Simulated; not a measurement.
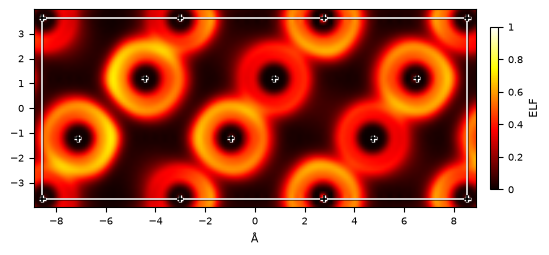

The electron localisation function on a plane through atoms (crosses mark nuclei in the plane).

Level of theory: DFT PBEsol, scalar-relativistic, plane waves, PAW.

Candidates:
A. HfN, a = 3.13 Å, b = 3.13 Å, c = 5.39 Å, α = 90.00°, β = 90.00°, γ = 120.00°. Space group P6₃/mmc; a cell that goes back to a database of computed crystals (as listed there, or changed since), not necessarily the ambient phase.
B. Ge₂Sb₂Te₅, a = 4.20 Å, b = 4.20 Å, c = 17.10 Å, α = 90.00°, β = 90.00°, γ = 120.00°. Space group P-3m1; a cell that goes back to a database of computed crystals (as listed there, or changed since), not necessarily the ambient phase.

> Which system is this?

Candidate B: Ge₂Sb₂Te₅ on the (110) plane of the conventional cell, which holds Ge, Sb and Te. Ge–Te (2.81 Å): the ELF peaks at about 0.70 in the valence shell of Te, 1.3 Å from its nucleus, and is about 0.70 at the midpoint. Sb–Te (2.99 Å): the ELF peaks at about 0.65 in the valence shell of Te, 1.3 Å from its nucleus, and is about 0.60 at the midpoint.

Wall-clock times: PBEsol single point (4 atoms), 30 s on 2 threads of AMD EPYC (Zen 3); PBEsol cell relaxation (9 atoms), 3.3 min on 2 threads of Arm Neoverse V2. This isn't a like-for-like benchmark. The hosts were shared, and the program was a development build.
